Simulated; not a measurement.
# Energy of WSi2 along a shift of atoms along one path

System: WSi2 (6 atoms in the cell).
Method: DFT PBEsol, scalar-relativistic, plane waves, PAW, no spin polarisation.

The 8 runs differ only in the geometry, by a shift of atoms along one path in a fixed cell. The shift s is measured from run 5: W5 moves along the Cartesian direction (0.00, −1.00, 0.00), and Si1, Si2, Si3, Si4 and W6 with it in fixed proportion. The structure derives from an entry of the Crystallography Open Database.

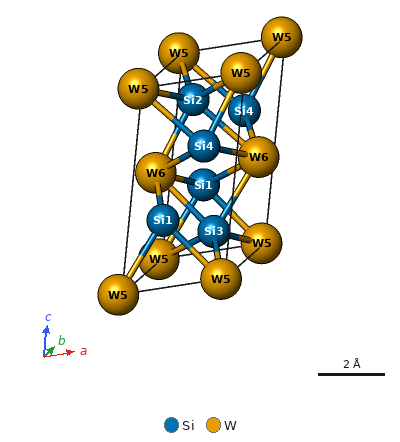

Figure 1. The structure of run 5 (ball-and-stick view of the cell of the calculation, seen slightly off an axis; atoms are numbered from 1 in the order of the input).

### Input of run 5
```yaml
crystal:
  lattice:
    - [0.0, 3.2024995622, 0.0]
    - [1.6012497811, 1.6012497811, -3.9078662644]
    - [-4.8037493433, 1.6012497811, -3.9078662644]
  atoms:
    - { symbol: Si, position: [0.3356659223, 0.9982515824, 0.3327505275] }
    - { symbol: Si, position: [0.3333319678, 0.4982515824, 0.8327505275] }
    - { symbol: Si, position: [0.6643340777, 0.5017484176, 0.1672494725] }
    - { symbol: Si, position: [0.6666680322, 0.0017484176, 0.6672494725] }
    - { symbol: W, position: [-0.0351288104, 0.0, 0.0] }
    - { symbol: W, position: [0.0351288104, 0.5, 0.5] }
basis:
  ecutwfc: 420
kpoints:
  mp_grid: { grid: [16, 16, 16] }
hamiltonian:
  xc: pbesol
scf:
  occupations: { method: gaussian, width: 0.15 }
output:
  forces: true
  stress: true
  eigenvalues: true
```

Command:
```bash
dft run input.yaml --threads 2 --pin off --max-ram 5120MiB --backend cpu --events-out ev --progress --plain --runs-dir out
```

Lattice vectors (Å) and fractional positions of run 5:
```
   0.000000    3.202500    0.000000
   1.601250    1.601250   -3.907866
  -4.803749    1.601250   -3.907866
Si  0.335666  0.998252  0.332751
Si  0.333332  0.498252  0.832751
Si  0.664334  0.501748  0.167249
Si  0.666668  0.001748  0.667249
W  -0.035129  0.000000  0.000000
W   0.035129  0.500000  0.500000
```

Run 2 differs from it as follows:
```diff
-    - { symbol: Si, position: [0.3356659223, 0.9982515824, 0.3327505275] }
-    - { symbol: Si, position: [0.3333319678, 0.4982515824, 0.8327505275] }
-    - { symbol: Si, position: [0.6643340777, 0.5017484176, 0.1672494725] }
-    - { symbol: Si, position: [0.6666680322, 0.0017484176, 0.6672494725] }
-    - { symbol: W, position: [-0.0351288104, 0.0, 0.0] }
-    - { symbol: W, position: [0.0351288104, 0.5, 0.5] }
+    - { symbol: Si, position: [0.3329429754, 0.9982515824, 0.3327505275] }
+    - { symbol: Si, position: [0.3360549147, 0.4982515824, 0.8327505275] }
+    - { symbol: Si, position: [0.6670570246, 0.5017484176, 0.1672494725] }
+    - { symbol: Si, position: [0.6639450853, 0.0017484176, 0.6672494725] }
+    - { symbol: W, position: [0.0468384139, 0.0, 0.0] }
+    - { symbol: W, position: [-0.0468384139, 0.5, 0.5] }
```

### Results, with one run withheld

| run | shift s of W5 (Å) | free energy per atom, from the lowest run given (meV) | pressure (GPa) | force along the path (eV/Å) |
| --- | --- | --- | --- | --- |
| 1 | −0.4125 | 215.61 | 9.48 | 9.415 |
| 2 | −0.2625 | ? | ? | ? |
| 3 | −0.0750 | 0.00 | 0.17 | −0.950 |
| 4 | −0.0375 | 9.04 | 0.66 | −1.956 |
| 5 | 0.0000 | 24.61 | 1.45 | −3.037 |
| 6 | 0.0750 | 77.17 | 3.88 | −5.419 |
| 7 | 0.1125 | 115.02 | 5.49 | −6.704 |
| 8 | 0.1500 | 161.08 | 7.36 | −8.041 |

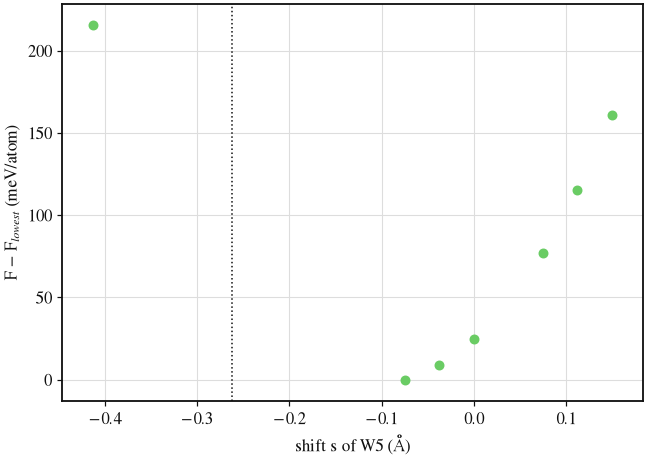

Figure 2. Free energy per atom of the runs given; the dotted line marks run 2.

Fit the runs given and predict run 2.

A cubic polynomial in the coordinate, fitted to the 7 runs given, misses them by at most 0.32 meV per atom. With x = s + 0.0268, it reads F = 12.478 + 373.48 x + 2540.3 x² + 535.65 x³ (meV per atom). At run 2 it gives 58.56 meV per atom, and the run itself gives 47.17. The slope of the fit gives a force −dF/ds of 4.408 eV/Å along the path (summed over the atoms that move), and the printed forces give 4.194 eV/Å. The fit has its minimum at s = −0.1021 Å.

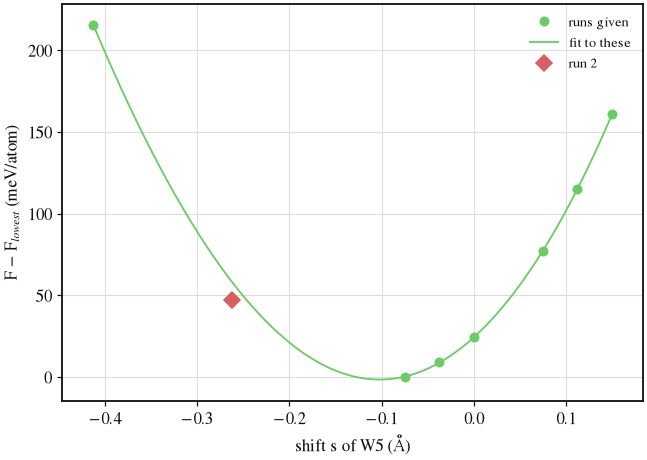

Figure 3. The fit and the withheld run.

### Output, shortened to warnings, some set-up lines, iterations and results (run 2)
```
Basis set: ecut = 420 eV, 1559 PW (Γ), exchange–correlation on 48×64×90 points (8 copies of the dense FFT grid, shifted against one another)
Symmetry: 4 space group operations
k-points: 1098 of 4096
Initial density: superposition of atomic densities (neutral atoms: chi_scale 0, normalization atom), corrected by the library's trained network
[...]
SCF iter   1: F=—  HF=-23001.496939 eV  |F-HF|=—  |Δ(HF+E_count)|=         —  Δρ=4.33e-3  dr2=1.28e-2  ethr=1.77e-3  ⟨swp⟩=6.5  Hψ=153473  notcnv=0
SCF iter   2: F=—  HF=-23001.495004 eV  |F-HF|=—  |Δ(HF+E_count)|=   1.93e-3  Δρ=2.22e-3  dr2=1.93e-3  ethr=2.92e-5  ⟨swp⟩=1.9  Hψ=48885  notcnv=0
SCF iter   3: F=—  HF=-23001.494961 eV  |F-HF|=—  |Δ(HF+E_count)|=   4.38e-5  Δρ=6.34e-4  dr2=1.71e-4  ethr=4.39e-6  ⟨swp⟩=2.2  Hψ=43980  notcnv=0
SCF iter   4: F=—  HF=-23001.494942 eV  |F-HF|=—  |Δ(HF+E_count)|=   1.87e-5  Δρ=5.88e-5  dr2=2.07e-6  ethr=3.89e-7  ⟨swp⟩=2.6  Hψ=44815  notcnv=0
SCF iter   5: F=—  HF=-23001.494951 eV  |F-HF|=—  |Δ(HF+E_count)|=   9.43e-6  Δρ=8.27e-6  dr2=4.90e-8  ethr=4.70e-9  ⟨swp⟩=2.3  Hψ=43254  notcnv=0
SCF iter   6: F=-23001.494951 eV  HF=-23001.494951 eV  |F-HF|=1.67e-9  |Δ(HF+E_count)|=   9.08e-9  Δρ=1.49e-6  dr2=2.51e-9  ethr=1.11e-10  ⟨swp⟩=6.8  Hψ=133620  notcnv=0
SCF 1 converged in 6 iterations: F = -23001.494951 eV  dr2 = 2.51e-9
SCF converged after 6 iterations
Free energy (F): -23001.494951 eV
Harris-Foulkes:  -23001.494951 eV  (|F-HF|=1.67e-9)
Internal energy: -23001.490248 eV  (E = F + TS)
E sigma→0 (E₀):  -23001.492600 eV
Entropy (-TS):   -0.004703 eV (-0.784 meV/atom)
Fermi energy:    16.720063 eV
--- Per-component energies (eV) ---
  E_band       = -157.729571
  E_kinetic    = 1085.909917
  E_local      = -1893.184732  (includes V_loc(G=0)·N_el)
  E_nonlocal   = 107.965455
  E_hartree    = 743.192224
  E_xc         = -760.111768
  E_vxc        = -679.006705  (∫ρ·V_xc dr)
  E_paw        = -18868.798617  (= ΣΔE_a)
  E_vpaw       = -265.799952  (= ΣTr[D̂ρ^β])
  E_aug_tail   = -0.000090  (compensation charges beyond the density's cutoff)
  E_ewald      = -3417.032464
  E_core_change = 0.569827  (= ΣΔE_core)
  E_smearing   = -0.004703  (= −TS)
  E_closure    = 0.000000  (closes the sum)
  Σ components = -23001.494951   (vs F -23001.494951, Δ=0.00e0)
--- Forces (eV/Å), atoms counted from 1 ---
  atom   1  Si     0.00186462    -0.00782419    -0.10329497
  atom   2  Si     0.00186462     0.00782419    -0.10329497
  atom   3  Si    -0.00186462     0.00782419     0.10329497
  atom   4  Si    -0.00186462    -0.00782419     0.10329497
  atom   5  W      0.00000000    -2.09748859     0.00000000
  atom   6  W      0.00000000     2.09748859     0.00000000
  max |Σ_I F_I| component: 0.00e0 eV/Å
--- Stress (GPa, compression-positive) ---
        2.006485       0.000000      -0.400765
        0.000000       3.034897       0.000000
       -0.400765       0.000000       2.534272
  P = ⅓ Tr σ = 2.5252 GPa (25.252 kbar)
```

Notes: Spin–orbit coupling is left out, which matters for W.

Timing: 8 timed runs behind this (PBEsol single point; inputs of 6 atoms) took 28 to 31 s of wall time each (median 30 s), on 2 threads of AMD EPYC 9R45 (Zen 5). The hosts were shared with other jobs. The program was a development build.
